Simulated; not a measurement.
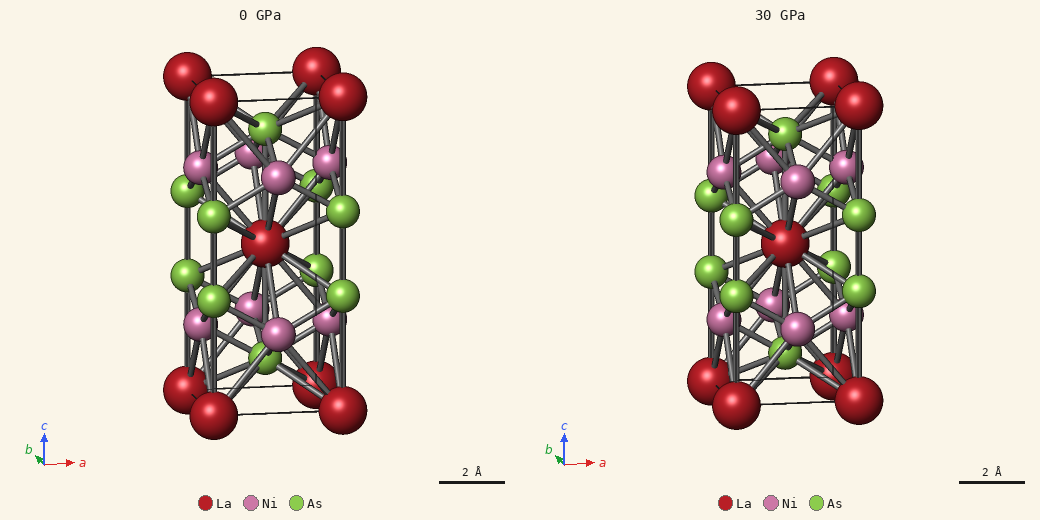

LaNi2As2, ThCr₂Si₂ type, space group I4/mmm (No. 139), relaxed (cell and atoms) under a series of hydrostatic pressures; the conventional cell is drawn at the lowest and the highest, to one scale (sticks follow a distance rule). The start was a structure listed in the Materials Project.

Alike in all runs: unnamed code; functional PBEsol; potentials built-in PAW; cutoff 420 eV; k mesh 7 × 7 × 7 on the run's cell of 5 atoms; occupations fermi-dirac, width 0.05 eV; collinear spin, ferromagnetic start; no spin-orbit coupling.

```tsv
pressure (GPa)	volume (Å³/atom)	a (Å)	c (Å)
0.0	16.714	4.098	9.952
2.0	?	?	?
5.0	16.088	4.052	9.798
10.0	15.579	4.012	9.680
20.0	14.776	3.943	9.502
30.0	14.155	3.889	9.360
```

Question: Fit a third-order Birch-Murnaghan equation to the rows given and use it to fill in the volume that is left out.

Answer: The fit gives V0 = 16.71 Å³/atom, B0 = 120 GPa and B0′ = 4.9, which puts the volume at 2.0 GPa at 16.45 Å³/atom. The run gave volume 16.445 Å³/atom; a 4.079 Å; c 9.886 Å.

Question: Which axis yields most up to 30 GPa?

Answer: The c axis: a −5.1 %, c −5.9 %, against −15.3 % in volume.

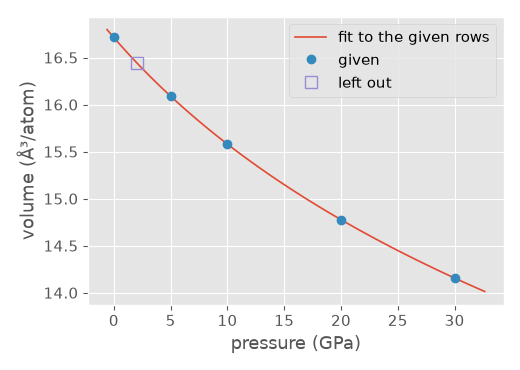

Volume against pressure, with the fit. The structure was kept in its own symmetry, so a change to another phase within this range wouldn't be seen.

Caveat: the plane-wave basis is chosen anew once the cell has moved, so the energies of steps on either side of that aren't comparable.

Run times: 6 timed runs behind this (PBEsol cell relaxation; inputs of 5 atoms) took 43 s to 2.5 min of wall time each (median 99 s), on 2 threads of various Arm Neoverse and Intel Xeon processors. Launch command: `dft run input.yaml --threads 2 --pin off --max-ram 5632MiB --backend cpu --events-out ev --progress --plain --runs-dir out`. The hosts were shared, and the program was a development build.
